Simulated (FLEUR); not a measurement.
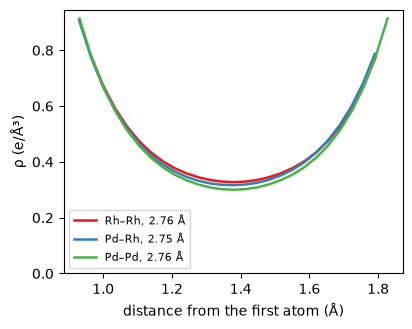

*PdRh. Total electron density along straight lines between neighbouring atoms. The curves leave out the atomic cores.*

Space group R-3m; a cell that goes back to a database of computed crystals (as listed there, or changed since), not necessarily the ambient phase.

The calculation used FLEUR, Kohn-Sham DFT of a periodic cell, PBEsol, all-electron.

The calculation treats all electrons.

**Compare the contacts.**

Rh–Rh (2.76 Å): ρ is about 0.33 e/Å³ halfway.
Pd–Rh (2.75 Å): the density is about 0.32 e/Å³ at the midpoint.
Pd–Pd (2.76 Å): the density is about 0.3 e/Å³ at the midpoint.

Run time: the PBEsol single point behind this (2 atoms in its input) took 5.9 min (wall time) on one thread of Arm Neoverse V2. Launch command: `inpgen -f crystal.txt -profile fastHighL; fleur_MPI`. The host was shared with other jobs.
